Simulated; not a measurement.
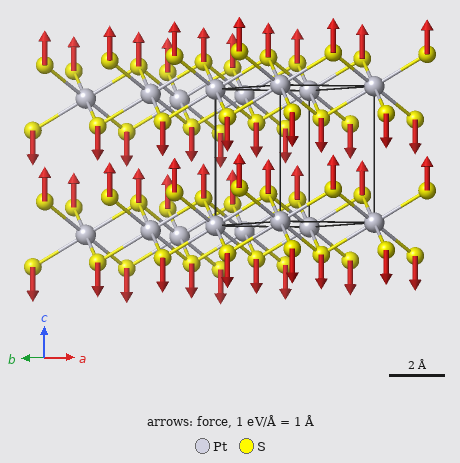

Starting geometry of a crystal of PtS2 (set up in P-3m1) (coarse preliminary run) with the computed forces as red arrows. The picture is a ball-and-stick view of the cell of the calculation, repeated 1 × 3 × 1 with one cell outlined, seen from a free direction.

Computed with an electronic-structure code, DFT PBE+D3(BJ), scalar-relativistic, plane waves, PAW. Set-up: plane-wave cutoff 420 eV; k-point mesh 6 × 6 × 4; occupations gaussian; smearing width 0.1 eV; no spin polarisation; cell and atoms relaxed; force threshold 0.05 eV/Å; at most 70 steps.

Question: Is this structure relaxed? If not, where do the atoms go?

Answer: It isn't relaxed: the largest force vector, on S atoms, is 1.29 eV/Å. The atoms end up moving mostly along the starting forces (cosine between the two patterns 1.00). After 3 accepted moves (4 points after the start) the energy has fallen by 0.137 eV per cell of the calculation. Largest force component: 1.3 eV/Å at the start, 0.01 eV/Å at the end. Pressure: 7.79 GPa at the start and −0.22 GPa at the end. At 1 point the geometry stayed and the basis and grid were re-selected for the new cell (energy shift of 0.4 meV per cell of the calculation at most each time). The largest moves relative to the cell, 0.13 Å, are those of S atoms. Pt stays in place. Cell: a = b 3.543 → 3.578 Å (+1.0 %), c 5.039 → 4.758 Å (−5.6 %). Volume −3.7 %. Among the contacts that change: Pt–S 2.344 → 2.395 Å. The space group stays P-3m1 (No. 164).

The PBE+D3(BJ) cell relaxation behind this (3 atoms in its input) took 4.1 s of wall time on 2 threads of Arm Neoverse V2, with a peak memory of 0.32 GiB. Launch command: `dft run input.yaml --threads 2 --pin off --max-ram 5120MiB --backend cpu --events-out ev --progress --plain --runs-dir out`. The host was shared, so the time is rough. The program was a development build.
